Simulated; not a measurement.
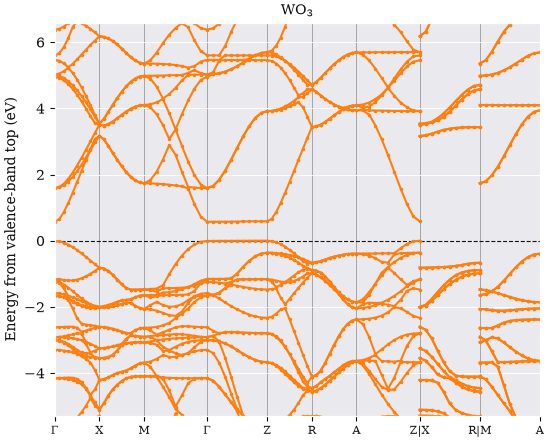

Band structure. Energies are counted from the top of the valence band.

What lattice type does the k path imply?

A primitive tetragonal lattice: the path Γ–X–M–Γ–Z–R–A–Z|X–R|M–A runs through the special points of its Brillouin zone.

This input was run:

```yaml
crystal:
  lattice:
    - [5.3031, 0.0, 0.0]
    - [0.0, 5.3031, 0.0]
    - [0.0, 0.0, 3.9348]
  atoms:
    - { symbol: W, position: [0.0, 0.5, 0.0664] }
    - { symbol: W, position: [0.5, 0.0, 0.9336] }
    - { symbol: O, position: [0.0, 0.5, 0.506] }
    - { symbol: O, position: [0.5, 0.0, 0.494] }
    - { symbol: O, position: [0.25, 0.25, 0.0] }
    - { symbol: O, position: [0.75, 0.25, 0.0] }
    - { symbol: O, position: [0.75, 0.75, 0.0] }
    - { symbol: O, position: [0.25, 0.75, 0.0] }
hamiltonian:
  xc: pbesol
  pseudopotentials: { kind: paw }
kpoints:
  mp_grid: { grid: [5, 5, 7] }
  band_path:
    path:
      - [[0.0, 0.0, 0.0], [0.0, 0.5, 0.0], [0.5, 0.5, 0.0], [0.0, 0.0, 0.0], [0.0, 0.0, 0.5], [0.0, 0.5, 0.5], [0.5, 0.5, 0.5], [0.0, 0.0, 0.5]]
      - [[0.0, 0.5, 0.0], [0.0, 0.5, 0.5]]
      - [[0.5, 0.5, 0.0], [0.5, 0.5, 0.5]]
    npoints: 10
scf:
  occupations: { method: fermi_dirac, width: 0.05 }
  n_extra_bands: 20
output:
  forces: true
  stress: true
  eigenvalues: true
  fatbands: false
```

System: WO3, space group P4/nmm (No. 129), 8 atoms in the cell.

Method: PBEsol, built-in PAW, no spin polarisation, no spin-orbit coupling, 5×5×7 k mesh, 420 eV cutoff.

Read off the fundamental gap and say whether it is direct.

A semiconductor. The gap along this path is 0.57 eV, from the valence-band top at Z to the conduction-band bottom at Γ; the smallest direct gap, at Γ, is only slightly larger at 0.58 eV. At Z the lowest conduction band lies only 0.01 eV higher. At Γ the top valence band lies only 0.01 eV lower.

The cell was measured hot, at 1200 K. Spin-orbit coupling is left out, which matters for W. The PAW data sets were made with another functional. LDA, GGA and most meta-GGA functionals understate gaps. The usual form of WO3 is monoclinic.

Cost: a run of the PBEsol band structure behind this (8 atoms in its input) took 6.5 s on 4 threads of Arm Neoverse V2, with a peak memory of 0.53 GiB. Command: `dft run input.yaml --threads 4 --pin off --max-ram 11264MiB --backend cpu --events-out ev --progress --plain --runs-dir out`. The host was shared, and the program was a development build.
